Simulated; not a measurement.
System: Cs₂AgBiBr₆, space group Fm-3m (No. 225).

Structure:
```
CELL_PARAMETERS angstrom
0.00000 5.74201 5.74201
5.74201 0.00000 5.74201
5.74201 5.74201 0.00000
ATOMIC_POSITIONS crystal
Cs 0.25000 0.25000 0.25000
Cs 0.75000 0.75000 0.75000
Ag 0.50000 0.50000 0.50000
Bi 0.00000 0.00000 0.00000
Br 0.25131 0.74869 0.25131
Br 0.25131 0.74869 0.74869
Br 0.74869 0.25131 0.74869
Br 0.74869 0.25131 0.25131
Br 0.25131 0.25131 0.74869
Br 0.74869 0.74869 0.25131
```

Input of one of the runs behind the figure:
```
crystal:
  lattice:
    - [0.0, 5.6161, 5.6161]
    - [5.6161, 0.0, 5.6161]
    - [5.6161, 5.6161, 0.0]
  atoms:
    - { symbol: Cs, position: [0.25, 0.25, 0.25] }
    - { symbol: Cs, position: [0.75, 0.75, 0.75] }
    - { symbol: Ag, position: [0.5, 0.5, 0.5] }
    - { symbol: Bi, position: [0.0, 0.0, 0.0] }
    - { symbol: Br, position: [0.25055, 0.74945, 0.25055] }
    - { symbol: Br, position: [0.25055, 0.74945, 0.74945] }
    - { symbol: Br, position: [0.74945, 0.25055, 0.74945] }
    - { symbol: Br, position: [0.74945, 0.25055, 0.25055] }
    - { symbol: Br, position: [0.25055, 0.25055, 0.74945] }
    - { symbol: Br, position: [0.74945, 0.74945, 0.25055] }
basis:
  ecutwfc: 420
kpoints:
  mp_grid: { grid: [4, 4, 4] }
hamiltonian:
  xc: pbe
scf:
  occupations: { method: gaussian, width: 0.02 }
output:
  forces: true
  stress: true
  eigenvalues: true
  write_density: true
  write_potential: true
  elf: true
  volumetric_format: npy
relax:
  adjacent_minimum: "off"
  f_tol: 0.005
  max_steps: 80
  cell: { stress_tol: 0.05 }
```

Command:
```bash
dft run input.yaml --threads 2 --pin off --max-ram 5120MiB --backend cpu --events-out ev --progress --plain --runs-dir out
```

How it was computed, with an electronic-structure code: third-order Birch-Murnaghan fit to density functional energies at scaled volumes of the given relaxed cell, shape and atoms relaxed at each volume (as far as symmetry leaves them free); energies count from the fitted minimum; plane waves with PAW datasets, Γ-centred k mesh. Level: PBE, no spin polarisation.

- wave cutoff: 420 eV
- k mesh: 4×4×4
- occupations: Gaussian
- smearing width: 0.02 eV

Describe the result: the energy above the minimum against volume. The volume takes the values 35.592, 36.728, 37.864, 39.000, 40.135 Å³/atom.

A third-order Birch–Murnaghan fit gives V0 = 37.80 Å³/atom, B0 = 20.5 GPa and B′ = 6.0. The energy above the minimum is 9.5 meV/atom at volume 35.592 Å³/atom and 8.0 meV/atom at 40.135 Å³/atom; the lowest computed point is at volume 37.864 Å³/atom (0.0 meV/atom).

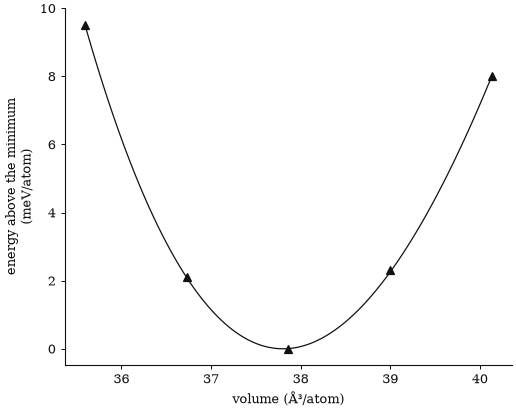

Wall-clock times with 10 atoms in the input, where recorded: PBE relaxation (4 runs), 13 to 14 s each on 2 threads of virtual AMD Turin (Zen 5); PBE cell relaxation, 30 s on 2 threads of Arm Neoverse V2. The times give a sense of scale, and aren't a controlled comparison. The hosts were shared with other jobs. The program was a development build.
